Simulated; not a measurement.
Ti2Co: several calculations on one system

**1. Vibrations**

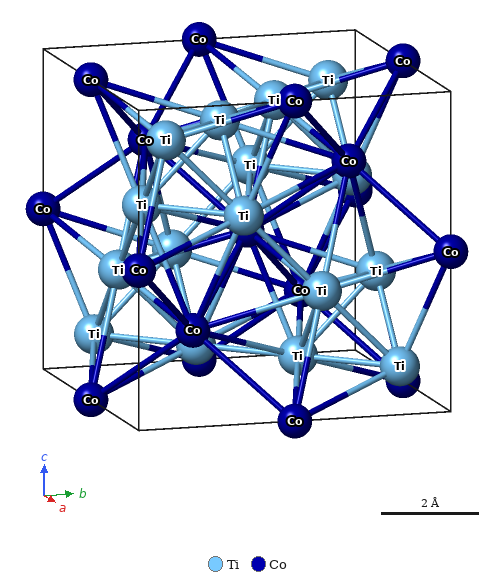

Lattice vibrations of crystalline Ti2Co relaxed at 5 GPa, space group Fd-3m (No. 227), at the zone centre. The picture is a ball-and-stick view of the conventional cell (4 times the calculation's cell), seen slightly off an axis. Lengths and directions refer to the drawn axes.

Method: DFT LDA, scalar-relativistic, plane waves, PAW. (plane-wave cutoff 420 eV; k-point mesh 10 × 10 × 10; occupations gaussian; smearing width 0.2 eV; target pressure 5 GPa; collinear spin)

The frequencies depend somewhat on the k-mesh and the smearing.

Which optical modes does it have, at what frequencies, and is it stable there?

The calculation's cell holds 6 atoms, so there are 15 optical modes, in 6 levels. The optical modes span T₂u + E_u + T₂g + 2T₁u + A₂u. Two levels are unstable (imaginary frequency).

```tsv
level	symmetry	frequency (cm⁻¹)	activity
1	T₂u	155i	silent
2	E_u	116i	silent
3	T₂g	144	Raman-active
4	T₁u	160	infrared-active
5	T₁u	247	infrared-active
6	A₂u	491	silent
```

In this calculation the crystal has no gap, so free carriers would screen its infrared response.

The displacement patterns (one member of each degenerate set):

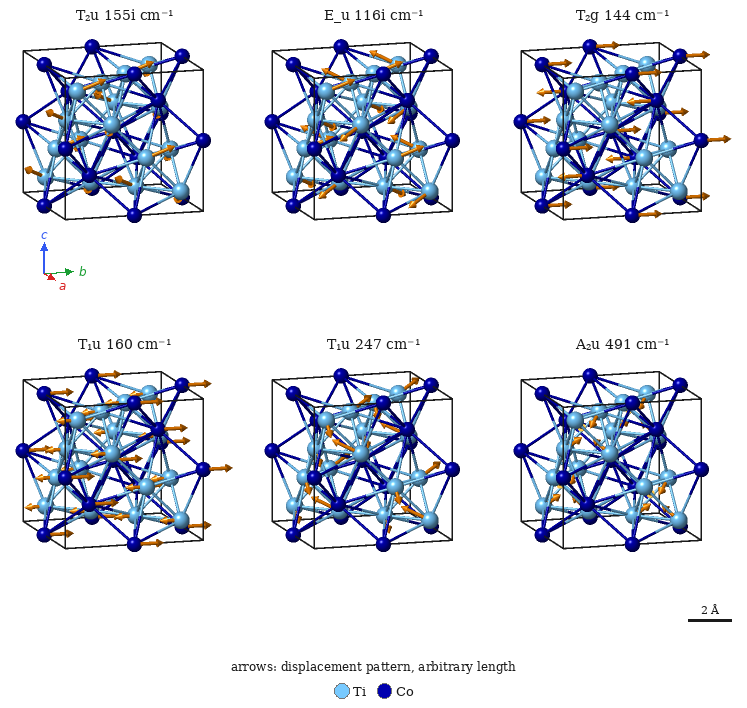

**2. Vibrations**

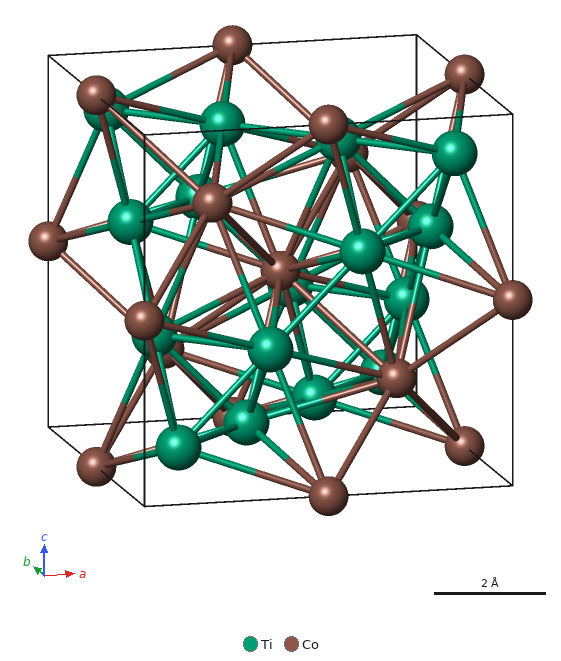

Normal modes of crystalline Ti$_{2}$Co at 1.02 times its rest volume, space group Fd-3m (No. 227), at the zone centre. A ball-and-stick model of the conventional cell (4 times the calculation's cell), seen slightly off an axis. Lengths and directions refer to the drawn axes.

Computed with an electronic-structure code, DFT LDA, scalar-relativistic, plane waves, PAW.

Input
```yaml
crystal:
  lattice:
    - [0.0, 3.4569986538, 3.4569986538]
    - [3.4569986538, 0.0, 3.4569986538]
    - [3.4569986538, 3.4569986538, 0.0]
  atoms:
    - { symbol: Ti, position: [0.125, 0.125, 0.125] }
    - { symbol: Ti, position: [0.625, 0.125, 0.125] }
    - { symbol: Ti, position: [0.125, 0.125, 0.625] }
    - { symbol: Ti, position: [0.125, 0.625, 0.125] }
    - { symbol: Co, position: [0.5, 0.5, 0.5], spin: 0.69 }
    - { symbol: Co, position: [0.75, 0.75, 0.75], spin: 0.69 }
basis:
  ecutwfc: 420
kpoints:
  mp_grid: { grid: [10, 10, 10] }
hamiltonian:
  xc: lda
scf:
  occupations: { method: gaussian, width: 0.2 }
output:
  eigenvalues: true
  populations: true
magnetization:
  spin_polarized: true
phonons:
  method: dfpt
  eigenvectors: true
```

Run as
```bash
dft run input.yaml --threads 2 --pin off --max-ram 6144MiB --backend cpu --events-out ev --progress --plain --runs-dir out
```

The frequencies depend somewhat on the k-mesh and the smearing.

Q: Which optical modes does it have, at what frequencies, and is it stable there?

A: The calculation's cell holds 6 atoms, so there are 15 optical modes, in 6 levels. The optical modes span T₂u + E_u + T₂g + 2T₁u + A₂u. Two levels are unstable (imaginary frequency).

```
level  symmetry  frequency (cm⁻¹)         activity
    1       T₂u              149i           silent
    2       E_u              121i           silent
    3       T₂g               118     Raman-active
    4       T₁u               137  infrared-active
    5       T₁u               245  infrared-active
    6       A₂u               456           silent
```

In this calculation the crystal has no gap, so free carriers would screen its infrared response.

The modes drawn as arrows (one member of each degenerate set):

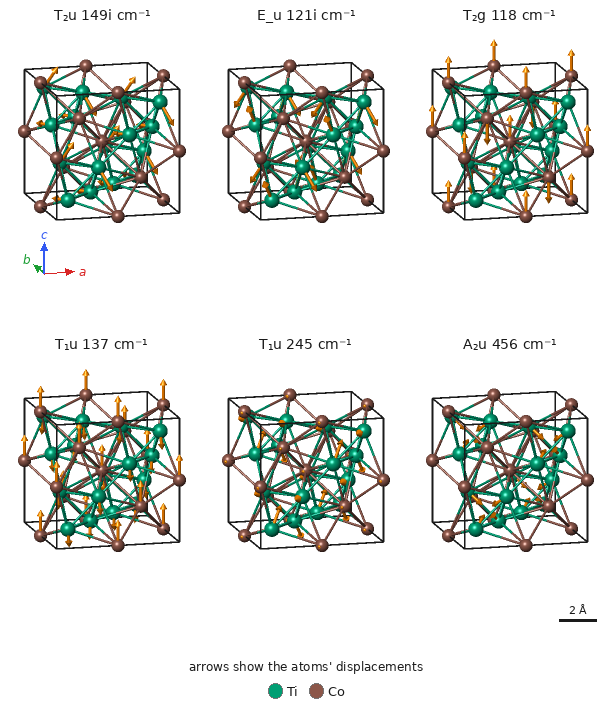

**3. One mode**

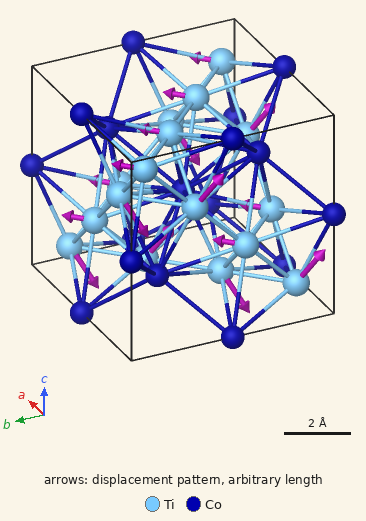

One vibrational mode of solid Ti₂Co at the zone centre. The purple arrows give the relative displacements of the atoms. Style: ball-and-stick. Shown: the conventional cell (4 times the calculation's cell), from a free direction. Lengths and directions refer to the drawn axes.

These are results of DFT LDA, scalar-relativistic, plane waves, PAW, not measurements.

The input:
```yaml
crystal:
  lattice:
    - [0.0, 3.4342545832, 3.4342545832]
    - [3.4342545832, 0.0, 3.4342545832]
    - [3.4342545832, 3.4342545832, 0.0]
  atoms:
    - { symbol: Ti, position: [0.125, 0.125, 0.125] }
    - { symbol: Ti, position: [0.625, 0.125, 0.125] }
    - { symbol: Ti, position: [0.125, 0.125, 0.625] }
    - { symbol: Ti, position: [0.125, 0.625, 0.125] }
    - { symbol: Co, position: [0.5, 0.5, 0.5], spin: 0.58 }
    - { symbol: Co, position: [0.75, 0.75, 0.75], spin: 0.58 }
basis:
  ecutwfc: 420
kpoints:
  mp_grid: { grid: [10, 10, 10] }
hamiltonian:
  xc: lda
scf:
  occupations: { method: gaussian, width: 0.2 }
output:
  eigenvalues: true
  populations: true
magnetization:
  spin_polarized: true
phonons:
  method: dfpt
  eigenvectors: true
```

Launched with:
```bash
dft run input.yaml --threads 2 --pin off --max-ram 6144MiB --backend cpu --events-out ev --progress --plain --runs-dir out
```

The frequencies depend somewhat on the k-mesh and the smearing.

Q: What mode is this, and where does it lie in the spectrum?

A: This is the T₂u mode (triply degenerate; one member of the set is drawn) at 4.52i THz, the lowest optical level, silent by symmetry (neither infrared- nor Raman-active). The Co atoms stay at rest; atoms of one kind move against one another, with no net shift of their sublattice. The frequency is imaginary, so the structure is unstable against this distortion. Freezing in the drawn pattern lowers the space group from Fd-3m to Ima2 (No. 46).

**4. Softest mode**

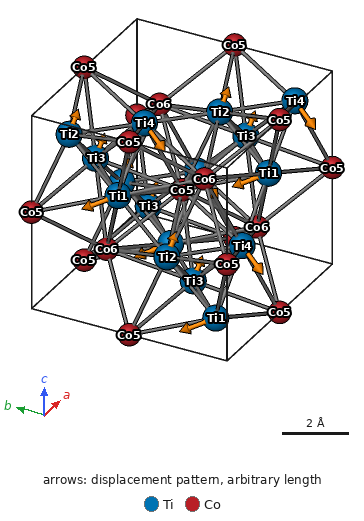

The lowest optical mode of a crystal of Ti₂Co at 0.98 times its rest volume, space group Fd-3m (No. 227), at the zone centre. The orange arrows give the relative displacements of the atoms. Style: ball-and-stick. Shown: the conventional cell (4 times the calculation's cell), from a free direction. Lengths and directions refer to the drawn axes.

All numbers below come from DFT LDA, scalar-relativistic, plane waves, PAW. (plane-wave cutoff 420 eV; k-point mesh 10 × 10 × 10; occupations gaussian; smearing width 0.2 eV; collinear spin)

The frequencies depend somewhat on the k-mesh and the smearing.

Is this crystal at a minimum with respect to the drawn distortion?

Answer. No. This is the T₂u mode (triply degenerate; one member of the set is drawn) at 4.59i THz, the lowest optical level, silent by symmetry (neither infrared- nor Raman-active). The Co atoms stay at rest; atoms of one kind move against one another, with no net shift of their sublattice. The frequency is imaginary, so the structure is unstable against this distortion. Freezing in the drawn pattern lowers the space group from Fd-3m to Ima2 (No. 46). In all, 2 levels are unstable: T₂u 153i cm⁻¹, E_u 118i cm⁻¹.

Cost: 4 timed runs behind this (LDA phonon) needed 6.3 to 25 min of wall time each, on 2 threads of AMD EPYC 7R43 (Zen 3) or virtual AMD Turin (Zen 5). The hosts were shared with other jobs. The program was a development build.
